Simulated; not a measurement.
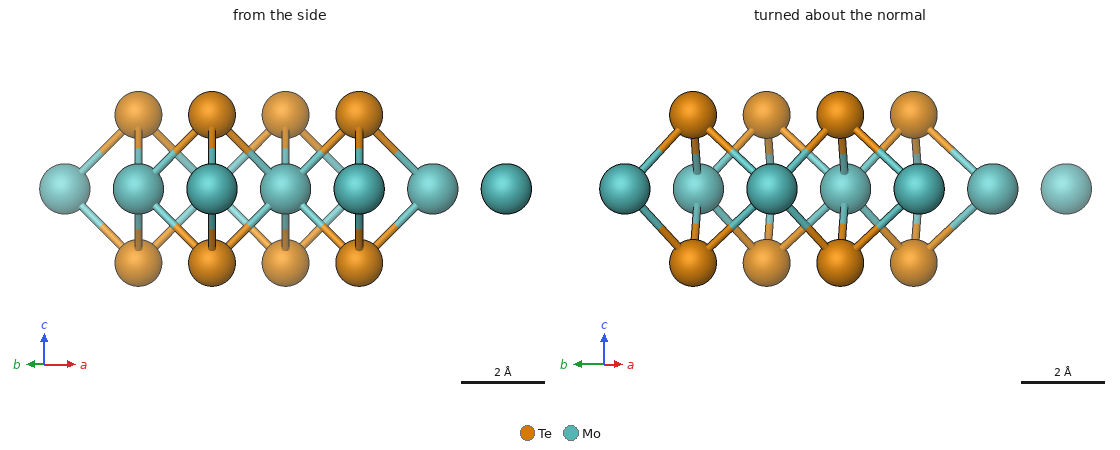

A ball-and-stick picture of a periodic sheet, seen from the side and turned about the normal. The surface normal points up in side views; the vacuum is left out. 2×2 cells are drawn in the plane, with atoms at the edges repeated.

The cell holds 2 Te, 1 Mo.

> Which atoms form the outer planes?

The top face ends in Te, the bottom face in Te. The two faces are alike.

> Read the thickness off the scale bar.

About 3.6 Å from the lowest to the highest atom.

> How are the atomic planes stacked?

Three planes: Te / Mo / Te.

> Describe the bonding.

Te is coordinated by three Mo in a trigonal pyramidal arrangement at about 2.7 to 2.8 Å. Around each Mo lie six Te in a distorted trigonal prismatic arrangement at about 2.7 to 2.8 Å. The contacts within bonding distance build Te2Mo layers parallel to the surface.

Starting structure: a structure listed in the Materials Project. The cell was then strained or its atoms displaced on purpose. The program was used for an electronic-structure calculation on it.

At this level of theory the run's own cell isn't at rest (forces up to 1.9 eV/Å), so its distances can differ from those at equilibrium, the more so the softer the solid.

Run time: the LDA single point behind this (3 atoms in its input) took 42 s of wall time on one thread of AMD EPYC (Zen 3), with a peak memory of 0.62 GiB. The command was `dft run input.yaml --threads 1 --pin off --max-ram 2560MiB --backend cpu --events-out ev --progress --plain --runs-dir out`. The host was shared, so the time is rough. The program was a development build.
